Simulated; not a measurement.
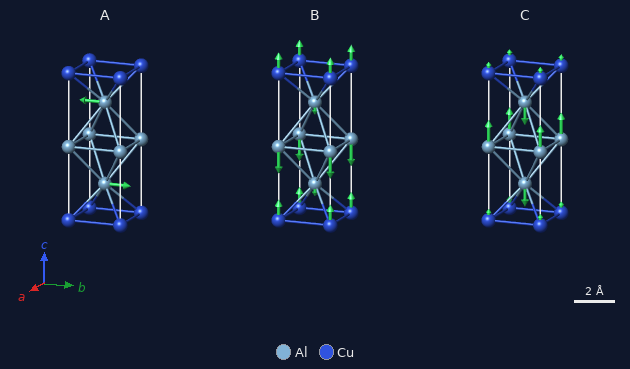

Three optical modes of solid Al₃Cu at the zone centre, in no order (one member of each degenerate set). Displacements are drawn as green arrows; their common scale and sign are arbitrary. A ball-and-stick model of the cell of the calculation, seen slightly off an axis.

Method: DFT PBE, scalar-relativistic, plane waves, PAW. Set-up: plane-wave cutoff 420 eV; k-point mesh 16 × 16 × 6; occupations fermi dirac; smearing width 0.15 eV; no spin polarisation.

The frequencies depend somewhat on the k-mesh and the smearing.

Order them from the lowest to the highest frequency (imaginary ones first).

A (159 cm⁻¹), B (189 cm⁻¹), C (286 cm⁻¹). A, E_g: The Al (1b) and Cu atoms stay at rest; all motion is along b; atoms of one kind move against one another, with no net shift of their sublattice. B, A₂u: The Al (1b) and Al (2h) sublattices move against the Cu sublattice, along c; the kinetic energy is shared as Al 51 %, Cu 49 %. C, A₂u: The Al (1b) and Cu sublattices move against the Al (2h) sublattice, along c; the kinetic energy is shared as Al 93 %, Cu 7 %. The crystal is metallic in this run.

Cost: the PBE phonon run behind this needed 3.7 min on one thread of Arm Neoverse V2, with a peak memory of 1.4 GiB. Launch command: `dft run input.yaml --threads 1 --pin off --max-ram 2560MiB --backend cpu --events-out ev --progress --plain --runs-dir out`. The host was shared, so the time is rough. The program was a development build.
